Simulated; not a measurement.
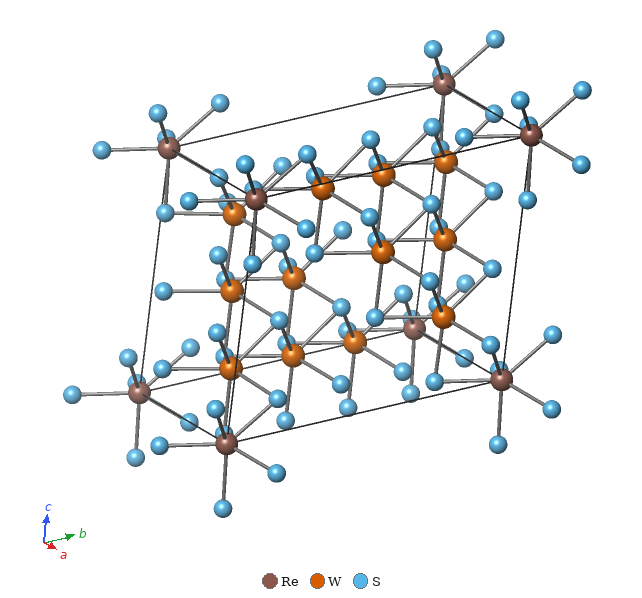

Ball-and-stick drawing of the structure, looking slightly off an axis. The simulation cell is drawn as a box. A few atoms beyond the faces are included.

The box has a = 9.995 Å, b = 9.995 Å, c = 9.995 Å, α = 70.19°, β = 70.19°, γ = 70.19°.

Counted as bonded: Re–S up to 3.05 Å, S–W up to 3.05 Å (cut-off distances).

The composition is ReW12S26.

Q: What lies around W?

A: Each W has six S in a trigonal prismatic arrangement at about 2.4 Å. Some metal-metal contacts may not be counted.

Q: What lies around Re?

A: Each Re has six S in a trigonal prismatic arrangement at about 2.4 Å. Some metal-metal contacts may not be counted.

Q: Describe the bonded network.

A: The contacts within bonding distance build ReW12S26 layers parallel to (111).

The structure comes from a structure listed in the Materials Project, repeated into a supercell with a point defect put in. The atoms were relaxed in a fixed cell with DFT PBE, scalar-relativistic, plane waves, PAW.

Timing: the PBE relaxation behind this (39 atoms in its input) took 73 s of wall time on 4 threads of AMD EPYC 9R45 (Zen 5), with a peak memory of 3.8 GiB. The host was shared, so the time is rough. The program was a development build.
